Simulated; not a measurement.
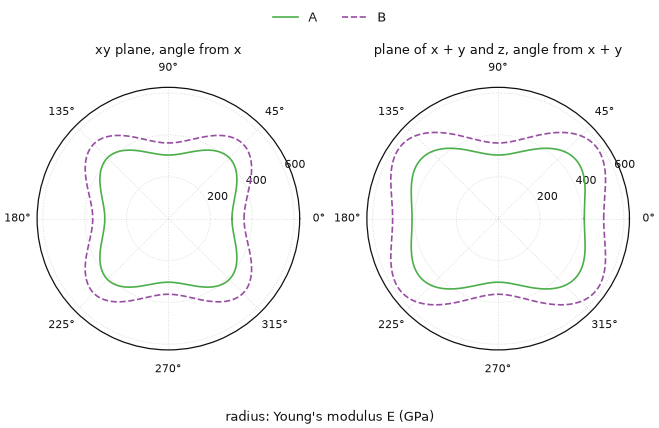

The figure compares two calculations of the directional Young's modulus. The first is for Rh, space group Fm-3m (No. 225).

Cell as given: a = 2.695 Å, b = 2.695 Å, c = 2.695 Å, α = 60.00°, β = 60.00°, γ = 60.00°; 1 atom.

How it was computed, with an electronic-structure code: elastic stress-strain coefficients at zero temperature from small strains of the given cell, Voigt order xx yy zz yz xz xy, Cartesian axes of the cell vectors; plane waves with PAW datasets, Γ-centred k mesh. Level: PBE, no spin polarisation.

wave cutoff 420 eV; k mesh 20×20×20; occupations Fermi–Dirac; smearing width 0.15 eV; ions relaxed; strain amplitude 0.005.

In the second, the cell is compressed by 5.2 % in volume, to 13.11 Å³/atom.

### Which of A and B is the second calculation, and what did the change do?

B. The bulk modulus rises from 276.8 to 360.1 GPa (+30 %), the shear modulus rises from 156.1 to 188.8 GPa (+21 %), the least Young's modulus over all directions rises from 303.7 to 361.3 GPa (+19 %) and the largest rises from 466.4 to 580.6 GPa (+24 %). The shift of the bulk modulus amounts to a pressure derivative K′ = −d ln K/d ln V of 4.90.

For both, limits of the calculation: metal sensitive to the k mesh.

Of two timed runs behind this (PBE elastic-constant), the shorter needed 38 s of wall time and the longer 39 s, on one thread of Intel Xeon 6975P-C (Granite Rapids). Launch command: `dft run input.yaml --threads 1 --pin off --max-ram 3072MiB --backend cpu --events-out ev --progress --plain --runs-dir out`. The hosts were shared with other jobs. The program was a development build.
